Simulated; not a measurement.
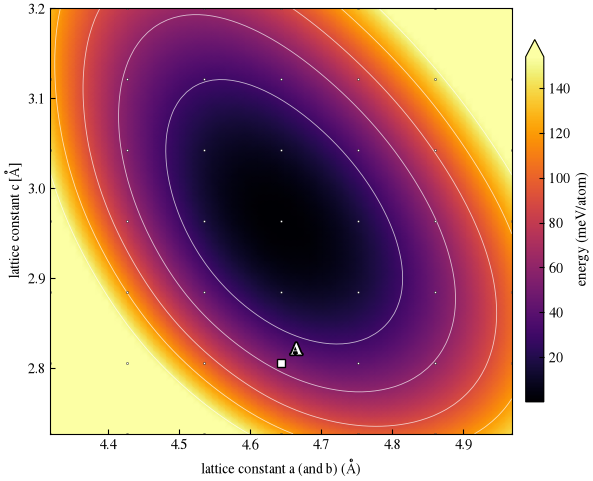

TiO2 (P4_2/mnm, No. 136; 6 atoms in the cell). The energy is mapped over the lattice constants a and c of the conventional cell. The first coordinate is: lattice constant a (and b); the second: lattice constant c. Nothing is relaxed (fractional coordinates fixed). The scan uses a 7 × 7 grid. Points are written as (first, second). Energies: meV/atom, counted from the lowest grid point. The calculation used DFT PBE, scalar-relativistic, plane waves, PAW. Settings: cutoff 520 eV, k-mesh 6×6×10 in the order of the run's cell vectors, gaussian smearing 0.05 eV, no spin polarisation.

In the figure: a smooth colour map with a few white contour lines, dots at the grid points, one colour for all values above the top of the scale, the point A. Between grid points the surface is interpolated.

Question: Is A at rest? If not, where is it pushed?

Answer: A, at (4.643 Å, 2.806 Å), is not a stationary point. The computed force is 270 meV/atom for each Å towards larger values of lattice constant a (and b) and 710 meV/atom for each Å towards larger values of lattice constant c.

PAW datasets: the set soft_1.

The run behind this (6 atoms in its input) took 7.1 min of wall time on 2 threads of Arm Neoverse N1. Launch command: `dft run input.yaml --threads 2 --pin off --max-ram 4096MiB --backend cpu --events-out ev --progress --plain --runs-dir out`. The host was shared with other jobs. The program was a development build.
